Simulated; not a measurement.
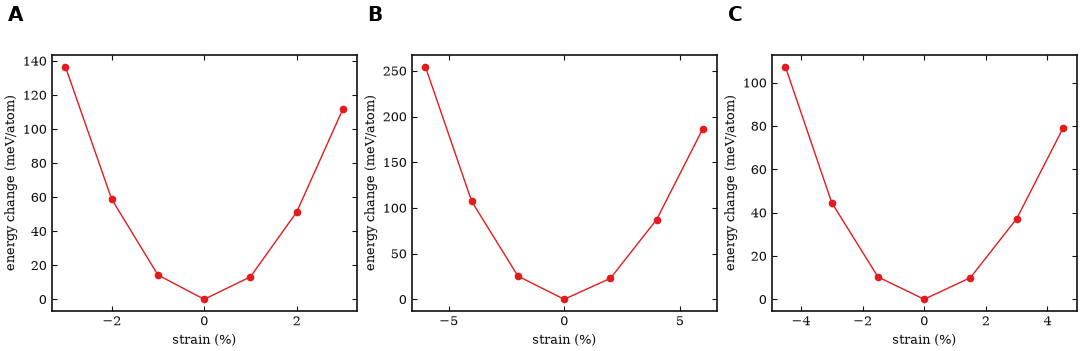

Each panel shows the energy change against strain for one of these solids: BN, P6_3/mmc (No. 194), 11.4 Å³/atom, strain kind biaxial ab; BiTe, Fm-3m (No. 225), 34.4 Å³/atom, strain kind isotropic; W, Im-3m (No. 229), 16.1 Å³/atom, strain kind isotropic.

Calculation: energy, stress and cell of a relaxed crystal along a series of strains, atoms and what the cell freedom names relaxed within the symmetry; stress is positive in compression; plane waves with PAW datasets, Γ-centred k mesh; energies extrapolated to zero smearing. Level: PBE, no spin polarisation.

Question: Which panel belongs to which solid?

Answer: A is W (energy change from 0 meV/atom to 136 meV/atom); B is BN (energy change from 0 meV/atom to 254 meV/atom); C is BiTe (energy change from 0 meV/atom to 107 meV/atom).

For BN, limits of the calculation: weakly bound, no dispersion correction.

Cost: 21 timed runs behind this (inputs of 2 to 4 atoms) needed 0.88 to 47 s of wall time each (median 8.5 s), on one thread of Arm Neoverse V1 or Intel Xeon 6975P-C (Granite Rapids). The hosts were shared with other jobs. The program was a development build.
